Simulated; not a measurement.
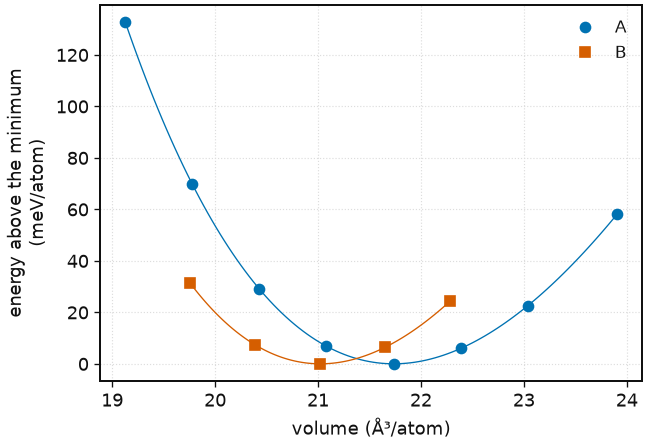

The figure compares two calculations of the energy above the minimum against volume, each curve from its own zero. The first is for TePd, space group P6_3/mmc (No. 194).

The cell holds 4 atoms.

Computed with an electronic-structure code: third-order Birch-Murnaghan fit to density functional energies at scaled volumes of the given relaxed cell, shape and atoms relaxed at each volume (as far as symmetry leaves them free); energies count from the fitted minimum; plane waves with PAW datasets, Γ-centred k mesh. Level: PBEsol, no spin polarisation.

- wave cutoff: 420 eV
- k mesh: 12×12×8
- occupations: Gaussian
- smearing width: 0.1 eV

In the second, the level changes from PBEsol to r2SCAN. The second calculation uses wave cutoff 500.0 eV.

### Which of A and B is the second calculation, and what did the change do?

A. The equilibrium volume rises from 21.02 to 21.74 Å³/atom (+3.4 %) and the bulk modulus falls from 116 to 104 GPa (−10 %).

V0 and the bulk modulus come from third-order Birch–Murnaghan fits.

Cost: 13 of the runs behind this (inputs of 4 atoms) needed 34 s to 4.2 min of wall time each (median 93 s), on one thread of various Arm Neoverse and Intel Xeon processors. The hosts were shared, and the program was a development build.
